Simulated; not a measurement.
## Electronic structure of Al8Ga8HN16 (cell with a defect) in real space

```cif
data_structure
_symmetry_space_group_name_H-M 'P 1'
_symmetry_Int_Tables_number 1
_cell_length_a 7.7506
_cell_length_b 7.7506
_cell_length_c 7.7506
_cell_angle_alpha 109.366
_cell_angle_beta 109.366
_cell_angle_gamma 109.682
_cell_volume 358.41
loop_
_atom_site_label
_atom_site_type_symbol
_atom_site_fract_x
_atom_site_fract_y
_atom_site_fract_z
_atom_site_occupancy
Al1 Al 0.49978 0.25005 0.25013 1
Al2 Al 0.25508 0.50537 0.25557 1
Al3 Al 0.74967 0.99991 0.24472 1
Al4 Al 0.99982 0.75007 0.25015 1
Al5 Al 0.74982 0.49515 0.75015 1
Al6 Al 0.99860 0.24887 0.75015 1
Al7 Al 0.50081 0.75109 0.75016 1
Al8 Al 0.24486 0.00012 0.75013 1
Ga1 Ga 0.74987 0.25062 0.00062 1
Ga2 Ga 0.49939 0.50001 0.99980 1
Ga3 Ga 0.00035 0.00015 0.00062 1
Ga4 Ga 0.24976 0.74966 0.99979 1
Ga5 Ga 0.00010 0.50003 0.50051 1
Ga6 Ga 0.24976 0.25037 0.50047 1
Ga7 Ga 0.74989 0.74963 0.49965 1
Ga8 Ga 0.49939 0.00014 0.49966 1
N1 N 0.74402 0.24490 0.24949 1
N2 N 0.49530 0.49493 0.25081 1
N3 N 0.99463 0.99427 0.24949 1
N4 N 0.24468 0.74557 0.25080 1
N5 N 0.99437 0.49291 0.75016 1
N6 N 0.24263 0.24464 0.75012 1
N7 N 0.74422 0.73653 0.75011 1
N8 N 0.48625 0.99450 0.75013 1
N9 N 0.50498 0.25468 0.49956 1
N10 N 0.25690 0.50718 0.50204 1
N11 N 0.75516 0.00541 0.49152 1
N12 N 0.00445 0.75522 0.49957 1
N13 N 0.75553 0.50528 0.00073 1
N14 N 0.01384 0.26412 0.00879 1
N15 N 0.50502 0.75527 0.99827 1
N16 N 0.25501 0.00580 0.00070 1
H1 H 0.75147 0.00190 0.75027 1
```

Spin-polarised.

Level of theory: DFT PBE, scalar-relativistic, plane waves, PAW.

In a PAW calculation such maps are meaningful between the atoms, not at the nuclei.

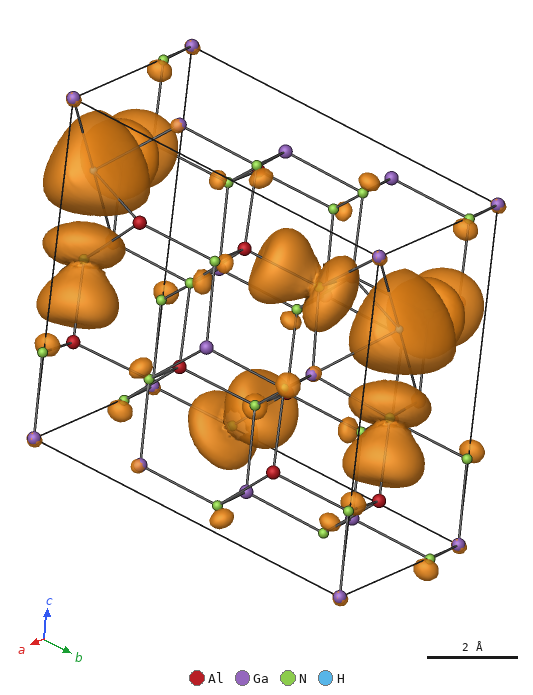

Figure 1. Isosurfaces of the spin density (up minus down) at +0.005 (orange) and −0.005 e/Å³ (purple), seen slightly off an axis. Sticks mark near contacts.

Q: Where is the spin, and how is it ordered?

A: The spin density sits on H: +0.5 μB in one cell of 33 atoms, with smaller moments on other sites: N (up to +0.08 μB): with much of the spin spread outside that site. The cell of the calculation (33 atoms) carries 1.0 μB of net spin moment. Only one sign reaches the isovalue.

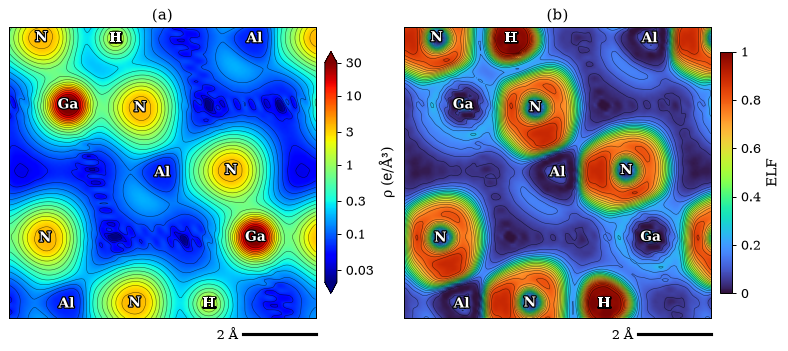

Figure 2. (a) valence pseudo-density; (b) ELF on the (010) plane of the calculation cell.

Q: What does the map show?

A: The section cuts through Al, Ga, N and H sites.
Al–N (1.90 Å): ρ is about 0.68 e/Å³ halfway; the ELF peaks at about 0.90 between the atoms: a shared but strongly polarised pair.
Ga–N (1.96 Å): ρ is about 0.74 e/Å³ halfway; the ELF peaks at about 0.85 in the valence shell of N, 0.7 Å from its nucleus, and is about 0.50 at the midpoint.
Ga–H (2.24 Å): ρ is about 0.24 e/Å³ halfway; the ELF climbs to about 1 towards the hydrogen.

Between the atoms the lowest density in this plane is 0.006 e/Å³.

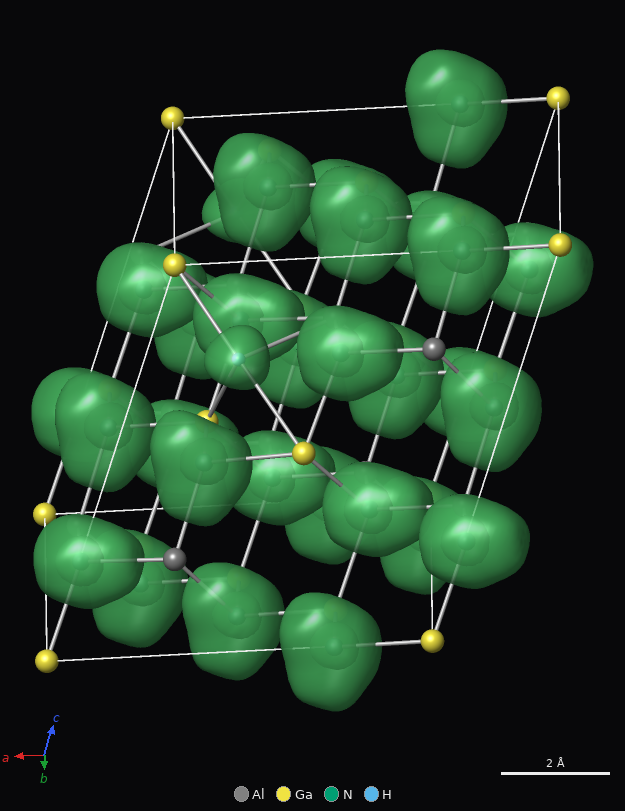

Figure 3. Isosurface of the electron localisation function at 0.7 (green), seen at an oblique angle. Core shells and regions of very low density are left out. Sticks mark near contacts.

Q: Identify the bonds, lone pairs and shells in this picture.

A: The surface consists of one region around a hydrogen nucleus and 16 regions on N in which the atom's valence shell and bonds are merged, counted in one cell of 33 atoms. Any copies at cell faces, edges or corners count once. Profiles from the grid: Al–N (1.88 Å): the ELF peaks at about 0.90 between the atoms (a shared but strongly polarised pair).

Q: Does the calculation make it a metal, or give it a gap?

A: It is gapped, with a Kohn–Sham gap of 1.4 eV on the k-point mesh, an upper bound to the gap of this method.

The PBE relaxation behind this (33 atoms in its input) took 68 s (wall time) on 4 threads of Intel Xeon at 2.6 GHz (Ice Lake), with a peak memory of 1.4 GiB. Command: `dft run input.yaml --threads 4 --pin off --max-ram 10240MiB --backend cpu --events-out ev --progress --plain --runs-dir out`. The host was shared, so the time is rough. The program was a development build.
